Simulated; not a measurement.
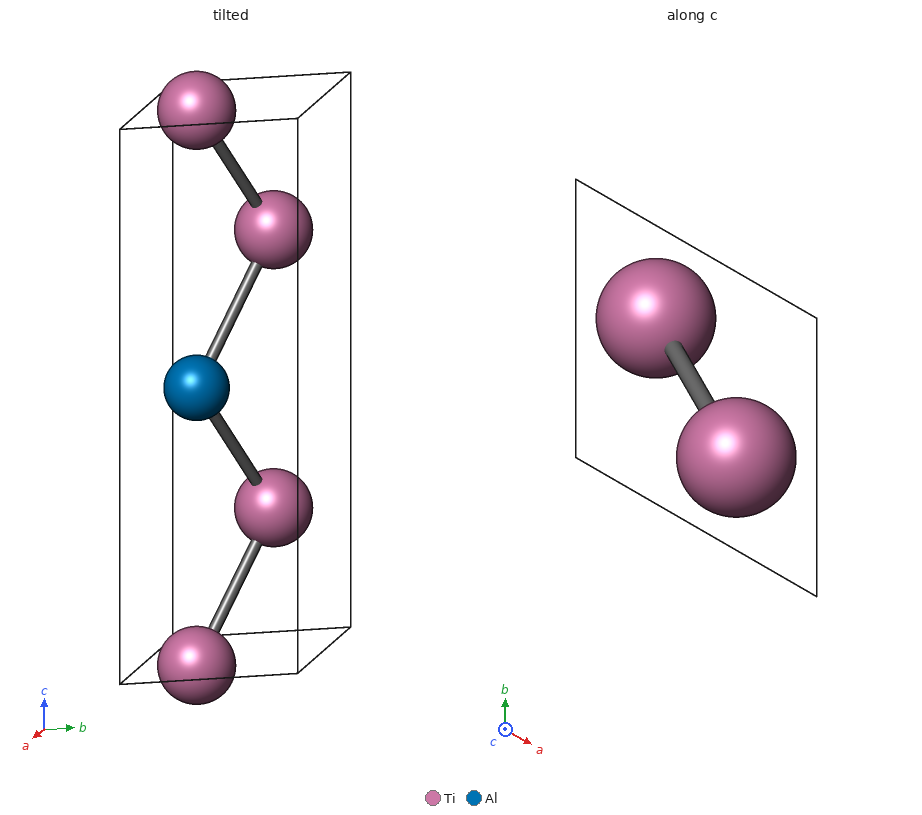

The image is a ball-and-stick drawing of a crystal, viewed slightly off an axis and along the c axis. The conventional unit cell is outlined; an atom on or near a face, edge or corner is repeated at each equivalent position. Cell: a = 2.93 Å, b = 2.93 Å, c = 9.23 Å, α = 90.00°, β = 90.00°, γ = 120.00°.

Provenance: a structure listed in the Materials Project. Earlier steps of the study may have refined or changed the cell and positions. An electronic-structure calculation with the program was run on it.

Give a description of the structure.

Answer. The formula is Ti$_{3}$Al. The space group is P-6m2 (No. 187); the lattice is primitive hexagonal. The cell holds 4 atoms (3 Ti, 1 Al), Z = 1. Counting contacts within bonding distance, the coordination numbers are Ti 12 and Al 12.

Method: DFT PBE, scalar-relativistic, plane waves, PAW; an energy cutoff of 420 eV, k-points on an 18×18×6 grid, Gaussian smearing of 0.1 eV, no spin polarisation.

Is it conducting or gapped at this level?

Answer. No gap: in this calculation bands cross the Fermi level.

How are the electrons shared out in a Bader analysis?

Answer. Ti +0.03 to +0.29 e; Al -0.58 e.

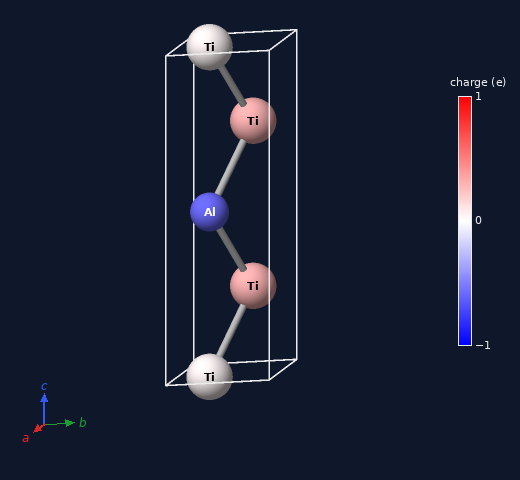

The atoms coloured by those charges. The run's cell of 4 atoms is drawn.

Is the structure in equilibrium?

Answer. Yes. All forces vanish to within 0.01 eV/Å. The pressure is 0.0 GPa, close to zero.

Time and hardware: the PBE single point behind this (4 atoms in its input) took 46 s on one thread of Intel Xeon Platinum 8559C (Emerald Rapids), with a peak memory of 0.64 GiB. The command was `dft run input.yaml --threads 1 --pin off --max-ram 2560MiB --backend cpu --events-out ev --progress --plain --runs-dir out`. The host was shared, and the program was a development build.
